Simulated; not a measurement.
System: InGaN₂, space group P3m1 (No. 156).

Structure:
```
CELL_PARAMETERS angstrom
3.35356 0.00000 0.00000
-1.67678 2.90426 0.00000
0.00000 0.00000 5.49971
ATOMIC_POSITIONS crystal
In 0.00000 0.00000 0.99711
Ga 0.66667 0.33333 0.49592
N 0.66667 0.33333 0.14601
N 0.00000 0.00000 0.60256
```

Computed with an electronic-structure code: one atom of a crystal moved over a plane, all else fixed, by plane-wave density functional theory with PAW datasets, free energies less that of the undisturbed cell. Level: PBEsol, no spin polarisation.

- wave cutoff: 420 eV
- k mesh: 12×12×6
- occupations: Gaussian
- smearing width: 0.03 eV
- k shift: (0, 0, 0) (mesh steps)
- start: relaxed
- moved atom: 3
- direction 1: (1, 0, 0) (Cartesian unit vector)
- direction 2: (0, 0, 1) (Cartesian unit vector)

What does the calculation give for the map of the energy change over displacement d2 and displacement d1? The grid: displacement d2 −0.3, −0.15, 0, 0.15, 0.3 Å; displacement d1 −0.3, −0.15, 0, 0.15, 0.3 Å.

At the origin the energy is lower than all eight neighbouring grid points, so a minimum lies at or close to the given structure. The energy change is least, 0.00 eV/cell, at displacement d2 of 0 Å and displacement d1 of 0 Å, and largest, 1.65 eV/cell, at displacement d2 of −0.3 Å and displacement d1 of −0.3 Å (and at equivalent points).

Energy change (eV/cell); rows displacement d1 (Å), columns displacement d2 (Å):
```
       -0.3  -0.15     0  0.15   0.3
 -0.3  1.65   1.03  0.62  0.63  1.34
-0.15  0.82   0.37  0.15  0.34  1.27
    0  0.56   0.17  0.00  0.25  1.25
 0.15  0.82   0.37  0.15  0.34  1.27
  0.3  1.65   1.03  0.62  0.63  1.34
```

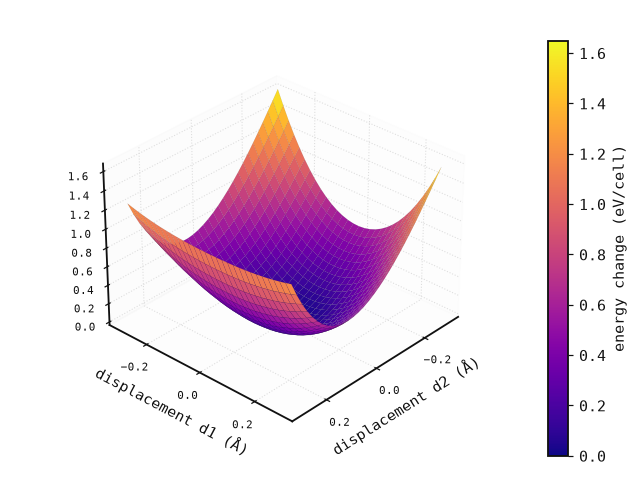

Cost: 14 of the runs behind this (PBEsol single point; inputs of 4 atoms) took 6.6 to 29 s of wall time each (median 25 s), on 1 to 2 threads of Arm Neoverse V1 or Intel Xeon 6975P-C (Granite Rapids). Launch command of the longest: `dft run input.yaml --threads 2 --pin off --max-ram 5120MiB --backend cpu --events-out ev --progress --plain --runs-dir out`. The hosts were shared, and the program was a development build.
